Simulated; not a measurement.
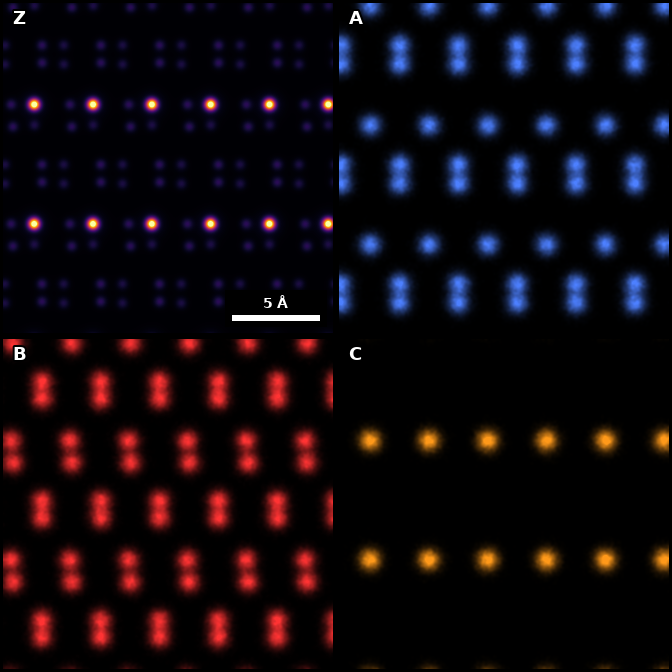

Al$_{3}$InP$_{4}$ (Pm, No. 6) along [110]. Panel Z: Simulated incoherent Z contrast: every atom adds Z^1.8 spread by a probe of 0.50 Å full width; channelling and multiple scattering are left out. The probe carries 25 % of its weight in a tail 2.5 times as wide. The other panels are simulated element maps (the number of atoms of one element along the beam, blurred by 0.9 Å, with counting noise; each on its own scale, no channelling). Structure used: the end point of a relaxation with DFT PBE, scalar-relativistic, plane waves, PAW.

```
CELL_PARAMETERS angstrom
6.51143 0.00000 0.00000
0.00000 3.95901 0.00000
-0.00813 0.00000 6.86623
ATOMIC_POSITIONS crystal
Al 0.49981 0.50000 0.83244
In 0.50254 0.00000 0.33507
Al 0.99945 0.50000 0.16199
Al 0.99960 0.00000 0.67118
P 0.87002 0.50000 0.83189
P 0.89629 0.00000 0.33461
P 0.36395 0.50000 0.14929
P 0.36834 0.00000 0.68353
```

### Which element does each lettered map show?

A: Al, B: P, C: In. The projected cell (3.38 × 6.87 Å, 90°) holds 8 columns: 4 of P, 3 of Al and 1 of In. No column is shared by two of the mapped elements.

The PBE cell relaxation behind this (8 atoms in its input) took 5.5 min of wall time on one thread of Intel Xeon Platinum 8259CL (Skylake/Cascade Lake), with a peak memory of 0.81 GiB. The command was `dft run input.yaml --threads 1 --pin off --max-ram 2560MiB --backend cpu --events-out ev --progress --plain --runs-dir out`. The host was shared, and the program was a development build.
